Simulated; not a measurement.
```xyz
8
Lattice="5.1122 0.0000 0.0000 0.0000 3.3478 0.0000 0.0000 0.0000 5.5606" Properties=species:S:1:pos:R:3 pbc="T T T"
Si    1.6416    2.5109    0.4661
Si    0.9145    0.8370    3.2464
Si    4.1977    2.5109    2.3141
Si    3.4705    0.8370    5.0944
Ni    0.0395    0.8370    1.0498
Ni    2.5166    2.5109    3.8301
Ni    2.5955    0.8370    1.7305
Ni    5.0727    2.5109    4.5108
```

Space group Pnma; computed without spin polarisation.

All numbers below come from DFT r2SCAN, scalar-relativistic, plane waves, PAW.

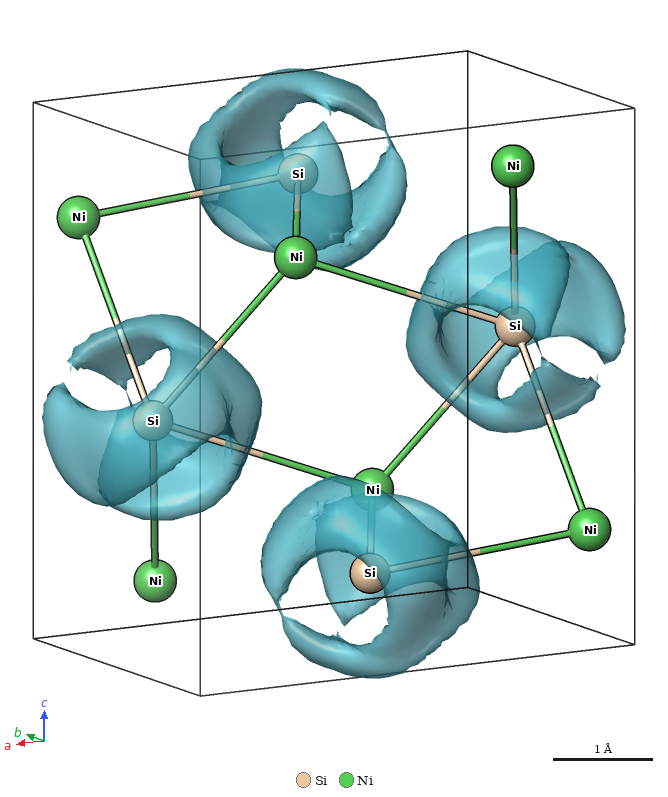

SiNi. Isosurface of the ELF at 0.65 (cyan), seen at an oblique angle. Core shells and regions of very low density are left out. Sticks mark near contacts.

In a PAW calculation such maps are meaningful between the atoms, not at the nuclei.

Describe the localisation domains.

At this value the surface marks out four regions wrapped around Si (the valence shell of each), counted in one cell of 8 atoms. Regions shared between cells count once.

Values along some short contacts:
Si–Ni (2.26 Å): the ELF peaks at about 0.70 in the valence shell of Si, 0.9 Å from its nucleus, and is about 0.50 at the midpoint. Si–Ni (2.30 Å): the ELF peaks at about 0.75 in the valence shell of Si, 0.9 Å from its nucleus, and is about 0.55 at the midpoint.

Metal or insulator at this level of theory?

It is metallic or semimetallic at this level of theory: no gap opens.

Timing: the r2SCAN cell relaxation behind this (8 atoms in its input) took 4.3 min of wall time on 8 threads of Intel Xeon Platinum 8488C (Sapphire Rapids), with a peak memory of 2.4 GiB. Launch command: `dft run input.yaml --threads 8 --pin off --max-ram 14336MiB --backend cpu --events-out ev --progress --plain --runs-dir out`. The host was shared with other jobs. The program was a development build.
